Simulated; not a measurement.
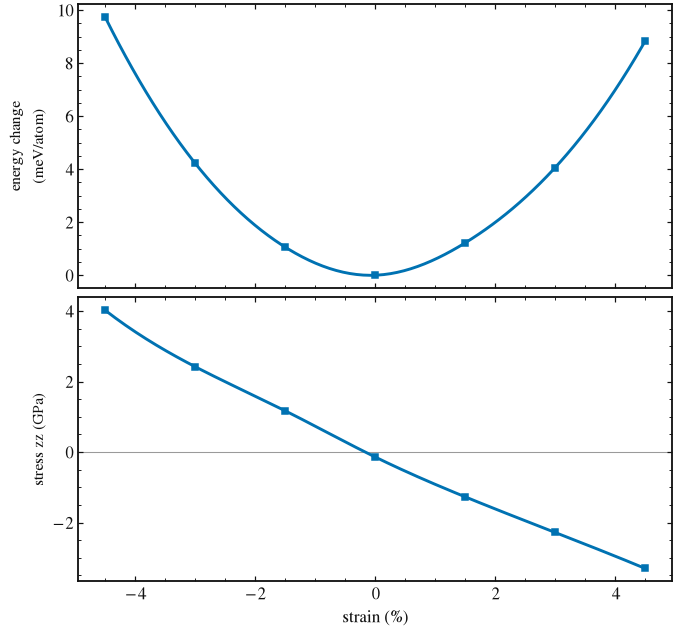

Method: energy, stress and cell of a relaxed crystal along a series of strains, atoms and what the cell freedom names relaxed within the symmetry; stress is positive in compression; plane waves with PAW datasets, Γ-centred k mesh; energies extrapolated to zero smearing. Level: PBE, collinear spin, no spin-orbit coupling. The state reached is ferromagnetic.

- wave cutoff: 420 eV
- k mesh: 16×16×16
- occupations: Gaussian
- smearing width: 0.1 eV
- strain kind: stretch along c with a and b held
- cell freedom: cell held, only c stretched

Cell as given: a = 3.324 Å, b = 3.324 Å, c = 3.324 Å, α = 90.00°, β = 90.00°, γ = 90.00°; 2 atoms.

**Figure.** Energy change and stress zz against strain for MnHg, space group Pm-3m (No. 221).

The energy rises on both sides of the starting structure, which is therefore the lowest of these points. The energy change is 9.73 meV/atom at strain −4.5 % and 8.83 meV/atom at 4.5 %; the lowest computed point is at strain 0.0 % (0.00 meV/atom), and no other minimum shows. The stress zz falls from 4.02 GPa at strain −4.5 % to −3.30 GPa at 4.5 %, and changes sign near −0.2 %. The solid is metallic at every point.

Keep in mind: given cell holds a small stress on this mesh; the moment on Mn can depend on the start.

One of the inputs:
```
crystal:
  lattice:
    - [3.3242570976, 0.0, 0.0]
    - [0.0, 3.3242570976, 0.0]
    - [0.0, 0.0, 3.3242570976]
  atoms:
    - { symbol: Mn, position: [0.5, 0.5, 0.5], spin: 4.3 }
    - { symbol: Hg, position: [0.0, 0.0, 0.0] }
basis:
  ecutwfc: 420
kpoints:
  mp_grid: { grid: [16, 16, 16] }
hamiltonian:
  xc: pbe
scf:
  occupations: { method: gaussian, width: 0.1 }
output:
  forces: true
  stress: true
  eigenvalues: true
  populations: true
magnetization:
  spin_polarized: true
```

Launched with:
```bash
dft run input.yaml --threads 1 --pin off --max-ram 2560MiB --backend cpu --events-out ev --progress --plain --runs-dir out
```

Run times: 7 timed runs behind this (PBE single point; inputs of 2 atoms) took 18 to 49 s of wall time each (median 47 s), on one thread of Arm Neoverse V2. The hosts were shared, and the program was a development build.
